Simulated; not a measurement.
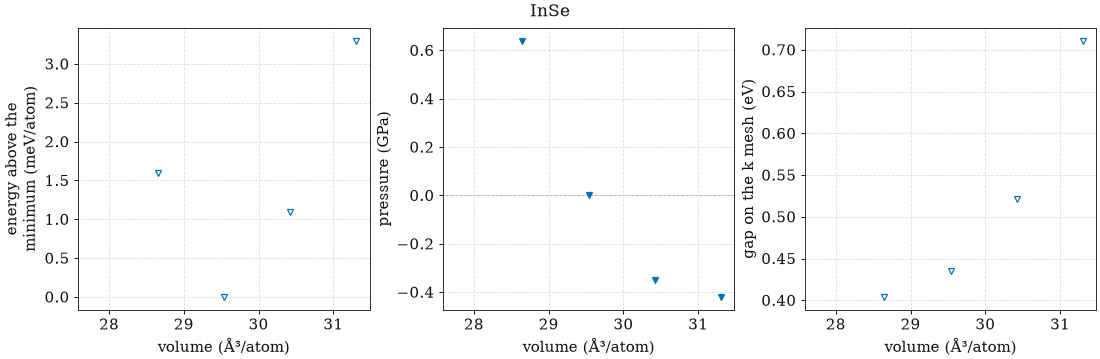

The figure shows the energy above the minimum, pressure and gap on the k mesh against volume for InSe, space group P6_3/mmc (No. 194).

Cell as given: a = 4.006 Å, b = 4.006 Å, c = 17.002 Å, α = 90.00°, β = 90.00°, γ = 120.00°; 8 atoms.

Method: third-order Birch-Murnaghan fit to density functional energies at scaled volumes of the given relaxed cell, shape and atoms relaxed at each volume (as far as symmetry leaves them free); energies count from the fitted minimum; plane waves with PAW datasets, Γ-centred k mesh. Level: PBEsol, no spin polarisation.

| setting | value |
| --- | --- |
| wave cutoff | 420 eV |
| k mesh | 12×12×2 |
| occupations | Gaussian |
| smearing width | 0.02 eV |

The point at volume 27.763 Å³/atom is left out of the plot. What does the calculation give there?

| volume (Å³/atom) | energy above the minimum (meV/atom) | pressure (GPa) | gap on the k mesh (eV) |
| --- | --- | --- | --- |
| 27.763 | 7.7 | 1.61 | 0.439 |

Note: a crossing between the sampled k points may be missed; pressure derivative unusual.

Run times: 5 of the runs behind this (inputs of 8 atoms) needed 67 s to 1.9 min of wall time each (median 83 s), on 2 threads of Intel Xeon Platinum 8259CL (Skylake/Cascade Lake) or Intel Xeon Platinum 8488C (Sapphire Rapids). The hosts were shared, so the times are rough. The program was a development build.
